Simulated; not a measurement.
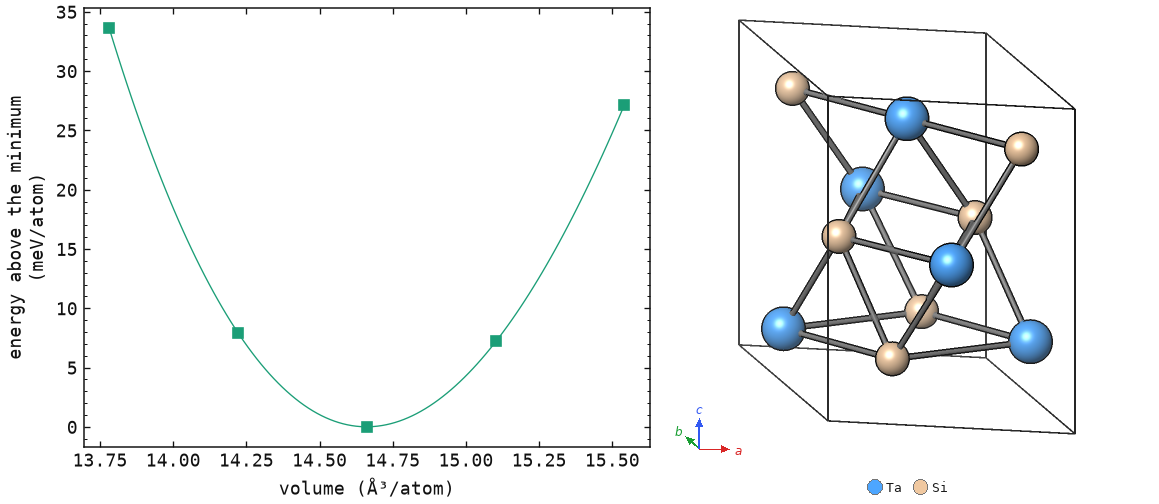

Calculation: third-order Birch-Murnaghan fit to density functional energies at scaled volumes of the given relaxed cell, shape and atoms relaxed at each volume (as far as symmetry leaves them free); energies count from the fitted minimum; plane waves with PAW datasets, Γ-centred k mesh. Level: PBE, no spin polarisation.

- wave cutoff: 420 eV
- k mesh: 12×12×6
- occupations: Gaussian
- smearing width: 0.1 eV

Cell as given: a = 4.806 Å, b = 4.806 Å, c = 6.597 Å, α = 90.00°, β = 90.00°, γ = 120.00°; 9 atoms.

**Figure.** Energy above the minimum against volume for TaSi₂, space group P6_222 (No. 180). The conventional cell is drawn beside the plot.

A third-order Birch–Murnaghan fit gives V0 = 14.66 Å³/atom, B0 = 183 GPa and B′ = 4.4. The energy above the minimum is 33.6 meV/atom at volume 13.782 Å³/atom and 27.1 meV/atom at 15.541 Å³/atom; the lowest computed point is at volume 14.661 Å³/atom (0.0 meV/atom), and no other minimum shows. The solid is metallic at every point.

Wall-clock times with 9 atoms in the input, where recorded: PBE cell relaxation, 35 s; PBE fixed-volume relaxation (4 runs), 32 to 41 s each. They ran on 2 threads of Intel Xeon 6975P-C (Granite Rapids). The times give a sense of scale, and aren't a controlled comparison. The hosts were shared, and the program was a development build.
